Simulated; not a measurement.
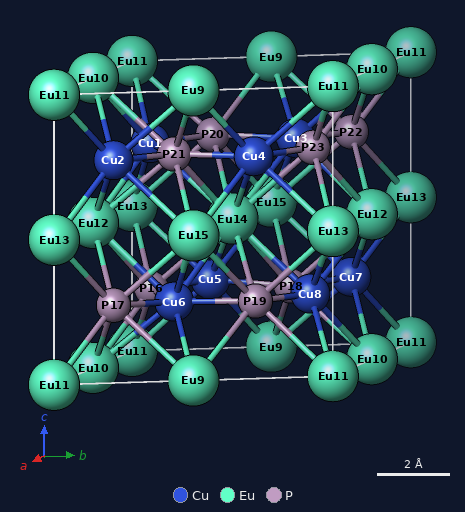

This is the input geometry for a relaxation of a defect cell of composition Eu₇Cu₈P₈. A ball-and-stick model of the cell of the calculation, seen slightly off an axis.

Atoms near the defect were shaken at random by about 0.05 Å in each direction, so part of the fall in energy undoes that.

Computed with DFT PBE, scalar-relativistic, plane waves, PAW.

Input file:
```yaml
crystal:
  lattice:
    - [4.0508947802, -7.0163555869, 0.0]
    - [-8.1017895704, 5.8e-09, 0.0]
    - [0.0, 0.0, -8.2278828598]
  atoms:
    - { symbol: Cu, position: [0.339229493, 0.1604412434, 0.751373635] }
    - { symbol: Cu, position: [0.8333333333, 0.1666666667, 0.75] }
    - { symbol: Cu, position: [0.330382576, 0.6797870137, 0.7522133355] }
    - { symbol: Cu, position: [0.8380288213, 0.6707616332, 0.7490717726] }
    - { symbol: Cu, position: [0.1641351694, 0.3269449694, 0.2560355763] }
    - { symbol: Cu, position: [0.6629324497, 0.3364312006, 0.2374783908] }
    - { symbol: Cu, position: [0.1666666667, 0.8333333333, 0.25] }
    - { symbol: Cu, position: [0.6676650187, 0.8263874626, 0.2508765247] }
    - { symbol: Eu, position: [1.0, 0.5, 0.0], spin: 7.4 }
    - { symbol: Eu, position: [0.5, 1.0, 0.0], spin: 7.4 }
    - { symbol: Eu, position: [1.0, 1.0, 0.0], spin: 7.4 }
    - { symbol: Eu, position: [0.5, 0.0, 0.5], spin: 7.4 }
    - { symbol: Eu, position: [1.0, 0.0, 0.5], spin: 7.4 }
    - { symbol: Eu, position: [0.5, 0.5, 0.5], spin: 7.4 }
    - { symbol: Eu, position: [1.0, 0.5, 0.5], spin: 7.4 }
    - { symbol: P, position: [0.3271692369, 0.1611890941, 0.2487678998] }
    - { symbol: P, position: [0.8333333333, 0.1666666667, 0.25] }
    - { symbol: P, position: [0.3368137314, 0.6641608263, 0.2432788872] }
    - { symbol: P, position: [0.8293015846, 0.6745317482, 0.2490610949] }
    - { symbol: P, position: [0.1593337328, 0.3342279134, 0.7551663932] }
    - { symbol: P, position: [0.6694383025, 0.3386068502, 0.7469873616] }
    - { symbol: P, position: [0.1666666667, 0.8333333333, 0.75] }
    - { symbol: P, position: [0.6655649213, 0.8357906656, 0.7545014791] }
basis:
  ecutwfc: 420
  xc_grid: 2
kpoints:
  mp_grid: { grid: [3, 3, 3], shift: [0.0, 0.0, 0.0] }
hamiltonian:
  xc: pbe
scf:
  occupations: { method: gaussian, width: 0.05 }
  lower_state_search: "off"
output:
  forces: true
  stress: false
  eigenvalues: true
  populations: true
  write_density: true
  write_potential: true
  elf: true
  volumetric_format: npy
magnetization:
  spin_polarized: true
relax:
  adjacent_minimum: "off"
  f_tol: 0.03
  max_steps: 40
```

Run as
```bash
dft run input.yaml --threads 8 --pin off --max-ram 14336MiB --backend cpu --events-out ev --progress --plain --runs-dir out
```

> Where does the relaxation end?

The largest move is that of Cu3, 0.17 Å roughly along [1 −3 1]. By element the largest moves are Cu 0.17 Å, P 0.15 Å, Eu 0.01 Å. The lattice vectors keep their values. Some distances before and after: Cu3–P22 2.226 → 2.392 Å, Cu1–P20 2.482 → 2.326 Å, Eu15–P19 3.183 → 3.055 Å, Cu8–P19 2.200 → 2.326 Å. Over 3 geometry steps the energy falls by 0.435 eV per cell of the calculation. The largest force component goes from 1.1 to 0.003 eV/Å.

The end point in the same view:

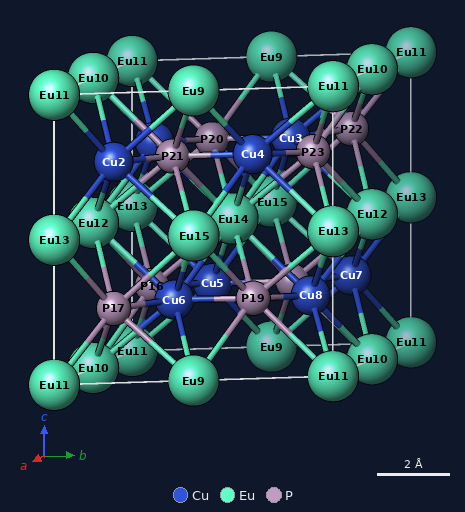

Limits of the set-up: the periodic images lie only 8.1 Å apart, so the values are limited by the cell's size; 4f states are treated without a Hubbard U.

The PBE relaxation behind this (23 atoms in its input) needed 5.7 min of wall time on 8 threads of Intel Xeon 6975P-C (Granite Rapids), with a peak memory of 5.1 GiB. The host was shared, so the time is rough. The program was a development build.
